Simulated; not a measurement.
The structure in question:

```xyz
6
Lattice="2.1294 1.2294 -0.0095 -2.1294 1.2294 0.0095 0.0704 0.0000 10.8823" Properties=species:S:1:pos:R:3 pbc="T T T"
C     0.7215    1.2294    1.8107
C    -0.6746    1.2294    5.4445
C     2.1411    1.2294    1.8040
C     0.0587    0.0000    9.0687
C     0.7450    1.2294    5.4378
C    -0.6512    1.2294    9.0716
```

What would you see if this were drawn?

Answer. The element is carbon. Within 0.01 Å the space group is R-3m (No. 166), rhombohedral (trigonal R). The cell holds six atoms. About every C there are three C in a trigonal planar arrangement at 1.42 Å. The contacts within bonding distance build C layers parallel to (001).

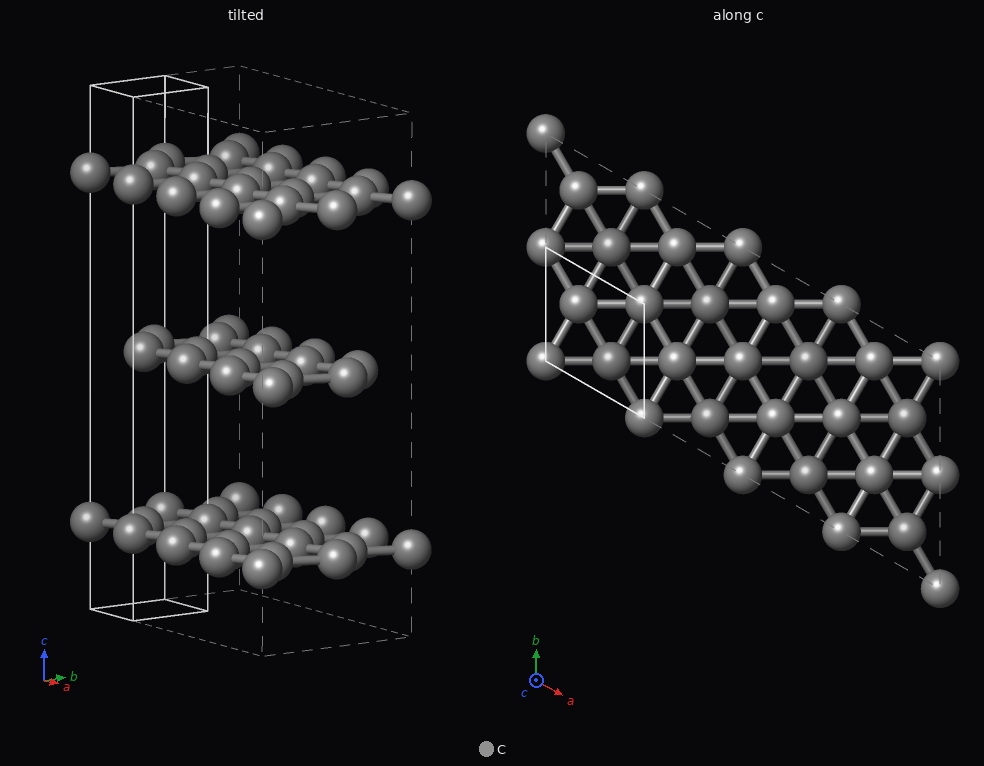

An orthographic ball-and-stick view of the structure, slightly off an axis and along the c axis. The structure is repeated 4×2×1 times; solid lines mark one drawn cell (a repeat of the simulation cell). Colours: carbon grey.

It goes back to a structure listed in the Materials Project. The picture shows the end point of a geometry optimisation with the program, DFT PBEsol, scalar-relativistic, plane waves, PAW.

The PBEsol cell relaxation behind this (2 atoms in its input) took 27 s on one thread (processor not recorded). The program was a development build.
